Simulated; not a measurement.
## Run report: MnCu, geometry relaxation

- system: MnCu (Cmmm, 6 atoms in the cell)
- method: DFT PBEsol, scalar-relativistic, plane waves, PAW

The structure derives from a Materials Project entry. The run did not end well. It belongs to a series of runs on one base structure; here: 3 of 6 Cu sites taken by Mn, cell and atoms relaxed. Figures and captions count atoms from 1; the log counts them from 0 in places.

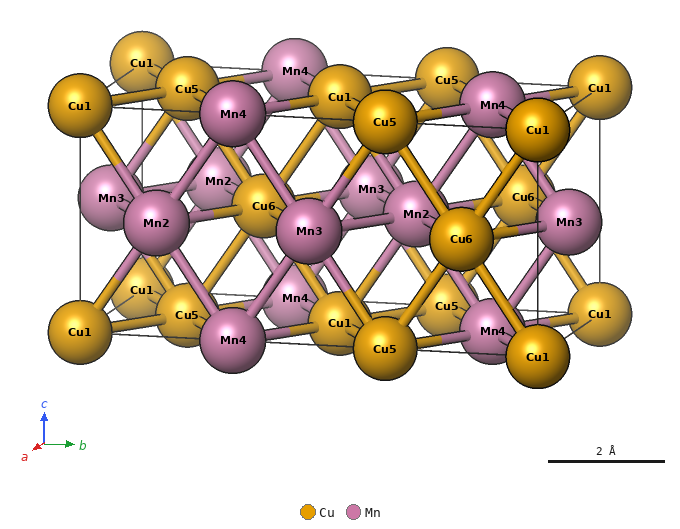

**Figure 1.** The input geometry (ball-and-stick view of the cell 2 times as large as that of the calculation, set on its symmetry axes, seen slightly off an axis; atoms are numbered from 1 in the order of the input). An atom can appear more than once, as a periodic image. Near neighbours in the periodic cell (some may lie outside the picture): Cu has 4 Cu at 2.42 Å and 4 Mn at 2.42 Å; Mn has 4 Cu at 2.42 Å and 4 Mn at 2.42 Å.

### The input
```yaml
crystal:
  lattice:
    - [2.8230745015, 2.8230745015, 0.0]
    - [-2.8230745015, 2.8230745015, 0.0]
    - [-1.4115372507, -1.4115372507, 4.1064383382]
  atoms:
    - { symbol: Cu, position: [0.0, 0.0, 0.0] }
    - { symbol: Mn, position: [0.1666666667, 0.5, 0.3333333333], spin: -0.68 }
    - { symbol: Mn, position: [0.5, 0.5, 0.0], spin: -0.68 }
    - { symbol: Mn, position: [0.3333333333, 0.0, 0.6666666667], spin: -0.68 }
    - { symbol: Cu, position: [0.6666666667, 0.0, 0.3333333333] }
    - { symbol: Cu, position: [0.8333333333, 0.5, 0.6666666667] }
basis:
  ecutwfc: 420
kpoints:
  mp_grid: { grid: [10, 10, 10] }
hamiltonian:
  xc: pbesol
scf:
  occupations: { method: gaussian, width: 0.1 }
output:
  forces: true
  stress: true
  eigenvalues: true
  populations: true
  write_density: true
  write_potential: true
  elf: true
  volumetric_format: npy
magnetization:
  spin_polarized: true
relax:
  adjacent_minimum: "off"
  f_tol: 0.015
  max_steps: 60
  cell: { stress_tol: 0.15 }
```

Launched with:
```bash
dft run input.yaml --threads 1 --pin off --max-ram 2560MiB --backend cpu --events-out ev --progress --plain --runs-dir out
```

### Output
```
Engine: dft, aarch64-unknown-linux-gnu
Pseudopotentials: kind: paw
Pseudopotential: Cu, paw, valence charge 19, recommended cutoff 420 eV (normal), Cu.paw
Pseudopotential: Mn, paw, valence charge 15, recommended cutoff 420 eV (normal), Mn.paw
Functional definition: PBEsol
  exchange = pbesol_x
  correlation = pbesol_c
Crystal: 6 atoms, lattice volume = 65.455 Å³
Basis set: ecut = 420 eV, 1283 PW (Γ), exchange–correlation on 54×54×64 points (8 copies of the dense FFT grid, shifted against one another)
Bands: 63, of which v1, the nominal top of the filled ones, is band 51 counted from 1 (50 counted from 0)
Symmetry: 8 space group operations
Space group: Cmmm (ITA 65), of the structure as read, at distance tolerance 4.0e-5 Å
Magnetic group: BNS 65.481 (UNI 579), of the structure as read, at distance tolerance 4.0e-5 Å
k-points: 186 of 1000
Non-local potential: Cu, projectors of the file, l = 0: 3, l = 1: 2, l = 2: 3, l = 3: 1
Non-local potential: Mn, projectors of the file, l = 0: 3, l = 1: 2, l = 2: 3, l = 3: 1
PAW form: soft (Blöchl's): semilocal exchange-correlation on the pseudo side does not see the compensation charge
PAW frozen core: Cu, regenerated for the run's functional, and the local potential with it (the file was generated under x = pbe(κ = 0.804, μ = 0.2195149727645171), c = pbe(β = 0.06672455060314922))
PAW frozen core: Mn, regenerated for the run's functional, and the local potential with it (the file was generated under x = pbe(κ = 0.804, μ = 0.2195149727645171), c = pbe(β = 0.06672455060314922))
PAW one-centre angular grid: Cu, 590 points (default); XC on 64 Gauss nodes
PAW one-centre angular grid: Mn, 590 points (default); XC on 64 Gauss nodes
Initial density: superposition of atomic densities (chi_scale 0.1, normalization cell)
Starting moments: Σ|m| = 2.04 μB on 3 of 6 sites
Initial wavefunctions: pseudopotential atomic-orbital guess
Functional: x = pbesol(κ = 0.804, μ = 0.12345679012345678), c = pbesol(β = 0.046)
SCF iter   1: F=—  HF=-31375.225053 eV  |F-HF|=—  |Δ(HF+E_count)|=         —  Δρ=2.03e-1 (↑2.03e-1 ↓1.70e-1)  dr2=6.64e1  dr2_m=3.25e-1  M=-2.585 μB ∫|m|=2.617 μB  β_m=0.30  ethr=3.10e-3  ⟨swp⟩=4.9  Hψ=67358  notcnv=0  defer=67
Mixer restart at iter 1: flushing history
preconditioner: auto → Kerker (q_TF=auto, 2.938 Å⁻¹)  [metal: Δε(μ)=0.002 eV  Ē_g=6.051 eV  σ=0.100 eV  W_gap=0.01  n_scr=24 (ndim 8)  ℏωp=33.7 eV  f_vac=0.000  D(μ)=12.71/eV (n_scr^D=238)]
spin=Collinear: Kerker preconditioning applied to the charge; magnetization (m = ρ↑ − ρ↓) channel mixes plain (no charge-response kernel on spin).
SCF iter   2: F=—  HF=-31371.994097 eV  |F-HF|=—  |Δ(HF+E_count)|=    3.23e0  Δρ=4.37e-2 (↑4.17e-2 ↓4.37e-2)  dr2=2.38e0  dr2_m=8.47e-2  M=-2.258 μB ∫|m|=2.338 μB  β_m=0.29  ethr=3.10e-3  ⟨swp⟩=3.1  Hψ=60776  notcnv=0  defer=1227
SCF iter   3: F=—  HF=-31370.080390 eV  |F-HF|=—  |Δ(HF+E_count)|=    1.91e0  Δρ=4.80e-2 (↑4.80e-2 ↓3.36e-2)  dr2=4.95e0  dr2_m=1.10e-1  M=-2.523 μB ∫|m|=2.608 μB  β_m=0.38  ethr=2.34e-3  ⟨swp⟩=3.0  Hψ=41483  notcnv=0  defer=1389
SCF iter   4: F=—  HF=-31370.267628 eV  |F-HF|=—  |Δ(HF+E_count)|=   1.87e-1  Δρ=2.25e-2 (↑1.84e-2 ↓2.25e-2)  dr2=1.59e0  dr2_m=5.27e-2  M=-2.693 μB ∫|m|=2.819 μB  β_m=0.52  ethr=2.34e-3  ⟨swp⟩=2.2  Hψ=35396  notcnv=0  defer=1388
SCF iter   5: F=—  HF=-31370.527254 eV  |F-HF|=—  |Δ(HF+E_count)|=   2.60e-1  Δρ=2.73e-2 (↑2.73e-2 ↓2.34e-2)  dr2=1.14e0  dr2_m=3.37e-2  M=-2.838 μB ∫|m|=2.990 μB  β_m=0.43  ethr=1.56e-3  ⟨swp⟩=2.6  Hψ=39880  notcnv=0  defer=1306
SCF iter   6: F=—  HF=-31370.407917 eV  |F-HF|=—  |Δ(HF+E_count)|=   1.19e-1  Δρ=1.19e-2 (↑1.18e-2 ↓1.19e-2)  dr2=1.38e-1  dr2_m=2.26e-2  M=-2.870 μB ∫|m|=3.033 μB  β_m=0.72  ethr=1.12e-3  ⟨swp⟩=2.0  Hψ=35072  notcnv=0  defer=1306
SCF iter   7: F=—  HF=-31370.898420 eV  |F-HF|=—  |Δ(HF+E_count)|=         —  Δρ=5.62e-2 (↑5.12e-2 ↓5.62e-2)  dr2=2.51e-2  dr2_m=1.72e0  M=-4.426 μB ∫|m|=4.688 μB  β_m=1.00  ethr=1.36e-4  ⟨swp⟩=2.0  Hψ=39691  notcnv=0  defer=1338
Mixer restart at iter 7: flushing history
SCF iter   8: F=—  HF=-31370.587689 eV  |F-HF|=—  |Δ(HF+E_count)|=   3.11e-1  Δρ=4.48e-3 (↑4.48e-3 ↓3.14e-3)  dr2=2.94e-2  dr2_m=1.53e-3  M=-4.440 μB ∫|m|=4.754 μB  β_m=0.72  ethr=4.90e-5  ⟨swp⟩=2.4  Hψ=42112  notcnv=0  defer=1338
SCF iter   9: F=—  HF=-31370.593380 eV  |F-HF|=—  |Δ(HF+E_count)|=   5.69e-3  Δρ=7.04e-3 (↑4.68e-3 ↓7.04e-3)  dr2=3.42e-2  dr2_m=9.49e-3  M=-4.474 μB ∫|m|=4.799 μB  β_m=0.50  ethr=2.88e-5  ⟨swp⟩=2.0  Hψ=45794  notcnv=0  defer=1473
SCF iter  10: F=—  HF=-31370.586194 eV  |F-HF|=—  |Δ(HF+E_count)|=   7.19e-3  Δρ=2.69e-3 (↑2.22e-3 ↓2.69e-3)  dr2=4.01e-3  dr2_m=2.58e-3  M=-4.473 μB ∫|m|=4.799 μB  β_m=0.67  ethr=2.88e-5  ⟨swp⟩=2.0  Hψ=39896  notcnv=0  defer=1484
SCF iter  11: F=—  HF=-31370.586028 eV  |F-HF|=—  |Δ(HF+E_count)|=   1.66e-4  Δρ=2.09e-3 (↑2.09e-3 ↓1.48e-3)  dr2=6.43e-3  dr2_m=1.21e-4  M=-4.464 μB ∫|m|=4.795 μB  β_m=0.61  ethr=3.93e-6  ⟨swp⟩=2.0  Hψ=43061  notcnv=0  defer=1476
SCF iter  12: F=—  HF=-31370.585168 eV  |F-HF|=—  |Δ(HF+E_count)|=   8.59e-4  Δρ=8.34e-4 (↑6.31e-4 ↓8.34e-4)  dr2=7.61e-4  dr2_m=8.50e-5  M=-4.468 μB ∫|m|=4.803 μB  β_m=0.81  ethr=3.93e-6  ⟨swp⟩=2.0  Hψ=32217  notcnv=0  defer=1482
SCF iter  13: F=—  HF=-31370.585362 eV  |F-HF|=—  |Δ(HF+E_count)|=   1.94e-4  Δρ=8.48e-4 (↑6.66e-4 ↓8.48e-4)  dr2=7.49e-4  dr2_m=8.53e-5  M=-4.478 μB ∫|m|=4.813 μB  β_m=0.62  ethr=7.46e-7  ⟨swp⟩=2.0  Hψ=33535  notcnv=0  defer=1480
SCF iter  14: F=—  HF=-31370.585226 eV  |F-HF|=—  |Δ(HF+E_count)|=   1.36e-4  Δρ=2.01e-4 (↑1.64e-4 ↓2.01e-4)  dr2=6.05e-5  dr2_m=2.56e-6  M=-4.470 μB ∫|m|=4.804 μB  β_m=0.56  ethr=7.34e-7  ⟨swp⟩=2.0  Hψ=32768  notcnv=0  defer=1477
```

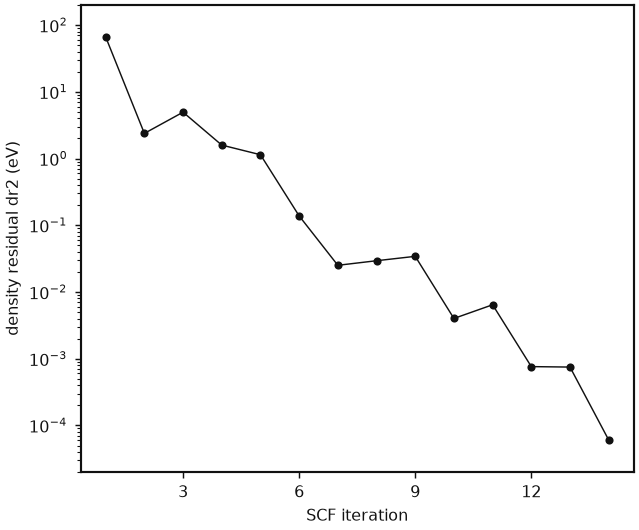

**Figure 2.** Convergence of the self-consistent field: density residual dr2 against the SCF iteration. The run ended after 14 iterations.

```
Error: SIGTERM received: cancelled by the caller after 14 completed SCF iterations
```

### Outcome

| quantity | value |
| --- | --- |
| outcome | stopped at the time limit |
| space group (tolerance 0.01 Å) | Cmmm (65) |
| hardware | 1 thread of Arm Neoverse V2, 24 GiB of memory available, shared host |
| wall time | 2.2 min |
| peak memory | 1.1 GiB |

The run was cut off by its time limit, so the output is incomplete.
